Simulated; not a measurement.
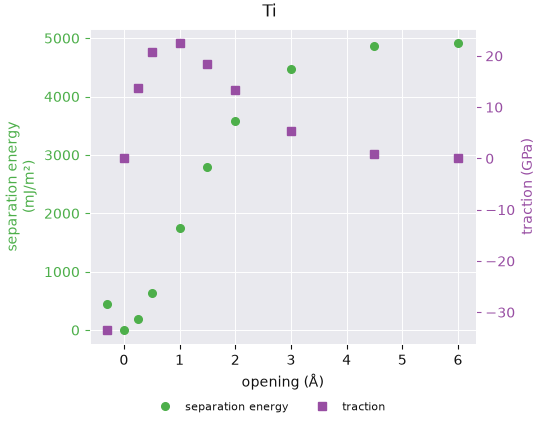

The picture above shows the separation energy and traction against opening for Ti, space group P6/mmm (No. 191).

The given structure:
```
CELL_PARAMETERS angstrom
2.25765 -3.91036 0.00000
0.00000 0.00000 -2.79879
13.54587 7.82071 0.00000
ATOMIC_POSITIONS crystal
Ti 0.50000 0.00000 0.12500
Ti 0.00000 0.00000 0.37500
Ti 0.50000 0.00000 0.62500
Ti 0.00000 0.00000 0.87500
Ti 0.50000 0.50000 0.95833
Ti 0.00000 0.50000 0.20833
Ti 0.50000 0.50000 0.45833
Ti 0.00000 0.50000 0.70833
Ti 0.00000 0.50000 0.04167
Ti 0.50000 0.50000 0.29167
Ti 0.00000 0.50000 0.54167
Ti 0.50000 0.50000 0.79167
```

Computed with an electronic-structure code: rigid opening of a crystal across a plane by lengthening cell vector c along the normal, one cut a cell, unrelaxed, by plane-wave density functional theory with PAW datasets, free energies less that of the undisturbed cell; scalar-relativistic. Level: PBEsol, no spin polarisation.

wave cutoff 420 eV; k mesh 10×17×3; occupations Gaussian; smearing width 0.15 eV; k shift (0, 0, 0) (mesh steps); start relaxed; height of the cut 0 (fraction of cell vector c).

> What work of separation does the curve reach?

The energy levels off at about 4920 mJ/m², the work of separating the two rigid halves, or 2460 mJ/m² for each new face on average.

> Is the given structure stable along this path?

Yes: the energy rises on both sides of the starting structure, which is therefore a minimum along this path.

> What does the traction do across the range?

It goes from −33.48 GPa at opening −0.30 Å to 0.07 GPa at 6.00 Å, not monotonically, with a high of 22.49 GPa at 1.00 Å.

Timing: 10 of the runs behind this (PBEsol single point; inputs of 12 atoms) needed 61 to 98 s of wall time each (median 74 s), on 2 threads of Arm Neoverse V1. Launch command: `dft run input.yaml --threads 2 --pin off --max-ram 5120MiB --backend cpu --events-out ev --progress --plain --runs-dir out`. The hosts were shared, and the program was a development build.
